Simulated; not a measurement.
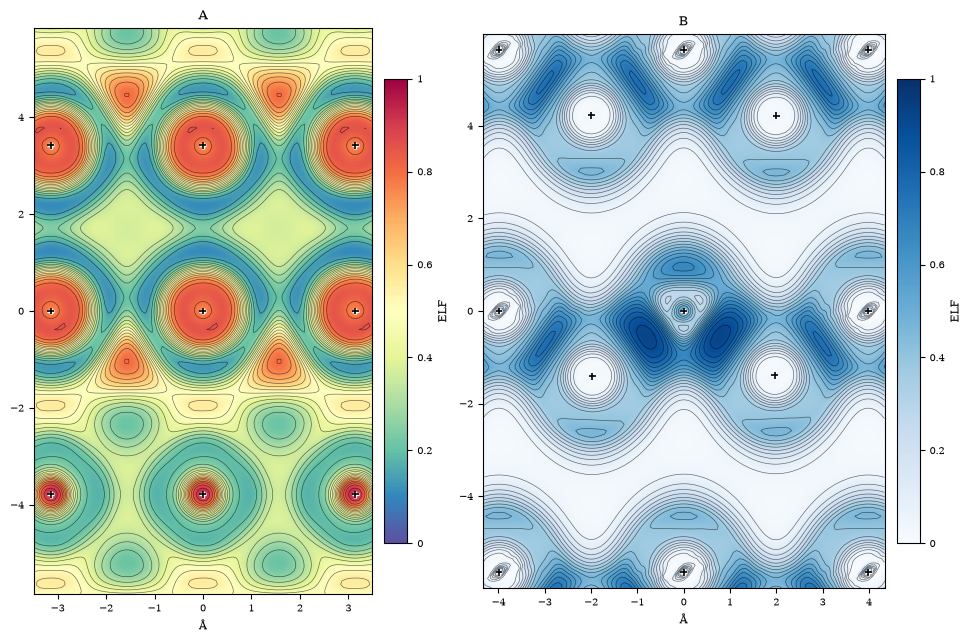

The electron localisation function of 2 systems, each on a plane through atoms (crosses mark nuclei in the plane).

Theory: DFT PBEsol, scalar-relativistic, plane waves, PAW.

System 1: Hf$_{2}$Cu, the (010) plane of the conventional cell. Space group I4/mmm; computed without spin polarisation.

```
Hf Cu
1.0
     3.14248    0.00000    0.00000
     0.00000    3.14248    0.00000
     0.00000    0.00000   10.99486
Hf Cu
4 2
Direct
  0.00000 0.00000 0.34443
  0.50000 0.50000 0.84443
  0.50000 0.50000 0.15557
  0.00000 0.00000 0.65557
  0.00000 0.00000 0.00000
  0.50000 0.50000 0.50000
```

System 2: SiGe$_{7}$, the (011̄) plane of the calculation cell. Space group Amm2; a generated structure, not necessarily the stable one.

```yaml
crystal:
  lattice:
    - [0.00006, 5.63957, -5.63934]
    - [5.63963, 5.63963, 0.00000]
    - [5.63957, 0.00006, -5.63934]
  atoms:
    - { symbol: Si, position: [0.49997, 0.00003, 0.49997] }
    - { symbol: Si, position: [0.49997, 0.50003, 0.49997] }
    - { symbol: Ge, position: [0.00005, 0.00002, 0.49992] }
    - { symbol: Ge, position: [0.00005, 0.50002, 0.49992] }
    - { symbol: Ge, position: [0.49992, 0.00002, 0.00005] }
    - { symbol: Ge, position: [0.49992, 0.50002, 0.00005] }
    - { symbol: Ge, position: [0.00002, 0.99998, 0.00002] }
    - { symbol: Ge, position: [0.00002, 0.49998, 0.00002] }
    - { symbol: Ge, position: [0.37806, 0.37194, 0.37806] }
    - { symbol: Ge, position: [0.37806, 0.87194, 0.37806] }
    - { symbol: Ge, position: [0.87044, 0.37648, 0.37661] }
    - { symbol: Ge, position: [0.87044, 0.87648, 0.37661] }
    - { symbol: Ge, position: [0.37661, 0.37648, 0.87044] }
    - { symbol: Ge, position: [0.37661, 0.87648, 0.87044] }
    - { symbol: Ge, position: [0.87493, 0.37507, 0.87493] }
    - { symbol: Ge, position: [0.87493, 0.87507, 0.87493] }
```

Q: Which map belongs to which system?

A: Panel A is system 1, Hf$_{2}$Cu: the plane holds Hf and Cu. Cu–Cu (3.14 Å): the ELF is about 0.35 at the midpoint. Panel B is system 2, SiGe$_{7}$: the plane holds Si and Ge. Si–Ge (2.42 Å): the ELF peaks at about 0.90 between the atoms; a shared electron pair.

Timing: of two timed runs behind this (PBEsol cell relaxation; inputs of 3 to 16 atoms), the shorter took 2.5 min of wall time and the longer 8.1 min, on 1 to 4 threads of Intel Xeon 6975P-C (Granite Rapids) or Intel Xeon Platinum 8259CL (Skylake/Cascade Lake). Launch command of the longer: `dft run input.yaml --threads 1 --pin off --max-ram 2560MiB --backend cpu --events-out ev --progress --plain --runs-dir out`. The hosts were shared with other jobs. The program was a development build.
